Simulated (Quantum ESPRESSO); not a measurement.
# A series of single points on CSO

System: CSO (Cm, 3 atoms in the cell).
Method: Kohn-Sham DFT of a periodic cell, r2SCAN, SG15 PBE 1.2, no spin polarisation (Quantum ESPRESSO 7.5).

The 7 runs differ only in the geometry, by an even scaling of the cell at fixed fractional positions. The structure derives from a Materials Project entry.

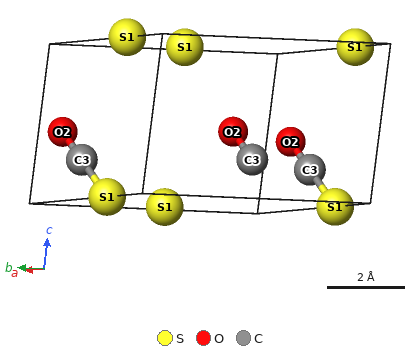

Figure 1. The structure of run 4 (ball-and-stick view of the cell 2 times as large as that of the calculation, set on its symmetry axes, seen at an oblique angle; bonded neighbours outside the cell are drawn too; atoms are numbered from 1 in the order of the input).

### Input of run 4
```
&CONTROL
  calculation = 'scf'
  prefix = 'pwscf'
  outdir = './tmp'
  pseudo_dir = './pseudo'
  tstress = .true.
  disk_io = 'nowf'
/
&SYSTEM
  ibrav = 0
  nat = 3
  ntyp = 3
  ecutwfc = 88
  nbnd = 14
  input_dft = 'r2scan'
  occupations = 'smearing'
  smearing = 'fd'
  degauss = 0.00367493
  nosym = .true.
  nr1 = 60
  nr2 = 60
  nr3 = 60
/
&ELECTRONS
  conv_thr = 1d-08
  electron_maxstep = 120
  mixing_beta = 0.5
/
ATOMIC_SPECIES
S     32.0600 S_ONCV_PBE-1.2.upf
O     15.9990 O_ONCV_PBE-1.2.upf
C     12.0110 C_ONCV_PBE-1.2.upf
CELL_PARAMETERS angstrom
   2.6007160000   -3.6278610000    0.0000000000
   2.6007160000    3.6278610000    0.0000000000
  -0.9309900000    0.0000000000    4.1416230000
ATOMIC_POSITIONS crystal
S      0.3116820000    0.3116820000    0.9985050000
O      0.7837420000    0.7837420000    0.4364290000
C      0.5803870000    0.5803870000    0.2483450000
K_POINTS automatic
3 3 3 0 0 0
```

Command:
```bash
OMP_NUM_THREADS=1 mpirun -n 4 pw.x -nk 2 -in pw.in > pw.out
```

Lattice vectors (Å) and fractional positions of run 4:
```
   2.600716   -3.627861    0.000000
   2.600716    3.627861    0.000000
  -0.930990    0.000000    4.141623
S   0.311682  0.311682  0.998505
O   0.783742  0.783742  0.436429
C   0.580387  0.580387  0.248345
```

Run 5 differs from it as follows:
```diff
-   2.6007160000   -3.6278610000    0.0000000000
-   2.6007160000    3.6278610000    0.0000000000
-  -0.9309900000    0.0000000000    4.1416230000
+   2.6179397867   -3.6518872697    0.0000000000
+   2.6179397867    3.6518872697    0.0000000000
+  -0.9371556764    0.0000000000    4.1690517662
```

### Results, with one run withheld

```tsv
run	volume per atom (Å³)	free energy per atom, from the lowest run given (meV)	pressure (GPa)	gap on the mesh (eV)
1	24.488	5.78	2.35	5.65
2	25.009	0.57	0.85	5.59
3	25.530	0.00	−0.51	5.52
4	26.051	3.64	−1.74	5.47
5	26.572	?	?	?
6	27.093	21.96	−3.86	5.35
7	27.614	35.97	−4.77	5.29
```

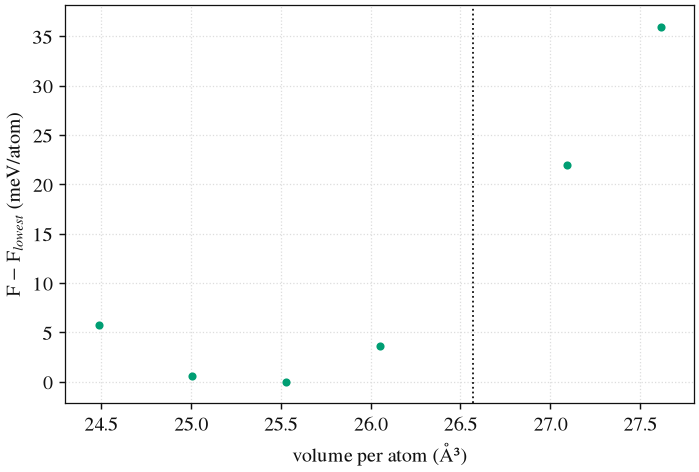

Figure 2. Free energy per atom of the runs given; the dotted line marks run 5.

What should run 5 give?

A cubic polynomial in V^(−2/3) (the Birch–Murnaghan form), fitted to the 6 runs given, misses them by under 0.01 meV per atom. With x = V^(−2/3) − 0.11416 Å⁻², it reads F = 2.4003 − 3056 x + 8.6567e+05 x² − 5.7304e+05 x³ (meV per atom). At run 5 it gives 11.08 meV per atom, and the run itself gives 11.08. The slope of the fit gives a pressure −dF/dV of −2.84 GPa there, and the run prints −2.85 GPa. The fit has its minimum at 25.335 Å³ per atom, where V d²F/dV² gives 65.2 GPa. Cell shape and fractional positions are held, so this is the stiffness under even scaling; the relaxed bulk modulus wasn't computed and can be far lower in a crystal of layers, chains or molecules like this one. The gap on the mesh goes, without turning, from 5.65 eV in run 1 to 5.29 eV in run 7; run 5 has 5.41 eV. These are gaps of this functional on this mesh, which can miss the band edges; they aren't the measured gap.

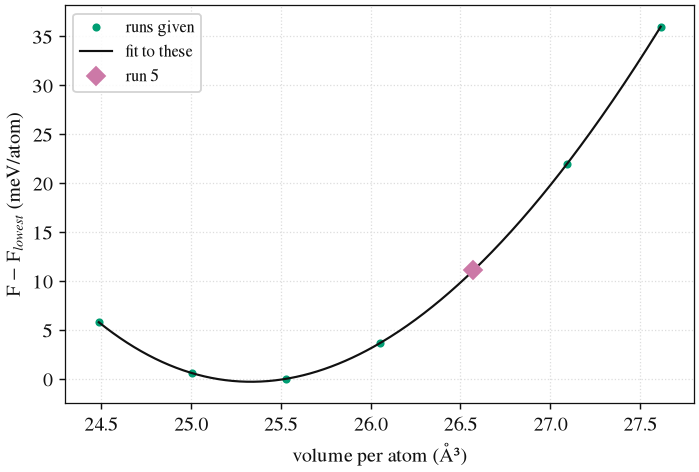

Figure 3. The fit and the withheld run.

### Some lines of the output (run 5)
```
[...]
     total energy              =     -63.70688447 Ry
     total energy              =     -63.72084720 Ry
     total energy              =     -63.75439659 Ry
     total energy              =     -63.75532291 Ry
     total energy              =     -63.75540944 Ry
     total energy              =     -63.75542404 Ry
     total energy              =     -63.75542557 Ry
     total energy              =     -63.75542575 Ry
     total energy              =     -63.75542581 Ry
     the Fermi energy is     1.8146 ev
!    total energy              =     -63.75542583 Ry
     The total energy is F=E-TS. E is the sum of the following terms:
     Computing stress (Cartesian axis) and pressure
          total   stress  (Ry/bohr**3)                   (kbar)     P=      -28.51
```

Notes: Further notes kept with the run: potentials made for another functional. Points of doubt noted for this run: coarse mesh; potentials made for another functional.

Run times: 7 timed runs behind this (r2SCAN single point; inputs of 3 atoms) took 34 to 35 s of wall time each (median 34 s), on 4 MPI ranks of Arm Neoverse V1. The hosts were shared with other jobs.
